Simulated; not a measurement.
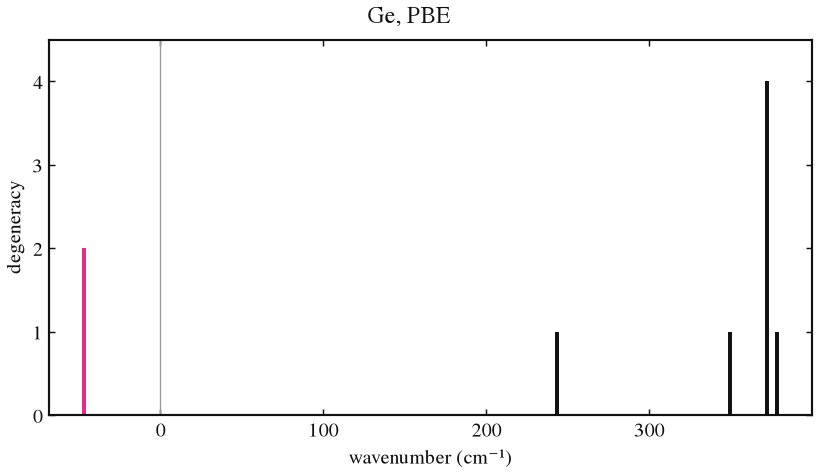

The figure shows the zone-centre optical phonon frequencies (the three acoustic modes are left out) for Ge, space group P6_3/mmc (No. 194). Imaginary frequencies are drawn as negative.

The given structure:
```
CELL_PARAMETERS angstrom
3.66589 0.00000 0.00000
-1.83295 3.17476 0.00000
0.00000 0.00000 6.10529
ATOMIC_POSITIONS crystal
Ge 0.66667 0.33333 0.06454
Ge 0.33333 0.66667 0.56454
Ge 0.66667 0.33333 0.43546
Ge 0.33333 0.66667 0.93546
```

Calculation: harmonic phonon frequencies at the zone centre with atoms at rest in the given cell, without the long-range term of polar modes, the three translations left out, imaginary frequencies are negative; plane waves with PAW datasets, Γ-centred k mesh. Level: PBE, no spin polarisation.

wave cutoff 420 eV; k mesh 12×12×8; occupations Fermi–Dirac; smearing width 0.15 eV; pressure 35 GPa; phonon method linear response.

Question: Is the structure dynamically stable by these modes?

Answer: Two modes are imaginary, the softest at 47.1i cm⁻¹, so the structure is dynamically unstable.

Question: What is the highest frequency?

Answer: The highest mode lies at 378.7 cm⁻¹.

Note: metal sensitive to the k mesh.

Run time: the PBE phonon run behind this took 2.5 min of wall time on one thread of AMD EPYC 9R45 (Zen 5), with a peak memory of 2.2 GiB. Launch command: `dft run input.yaml --threads 1 --pin off --max-ram 3072MiB --backend cpu --events-out ev --progress --plain --runs-dir out`. The host was shared, and the program was a development build.
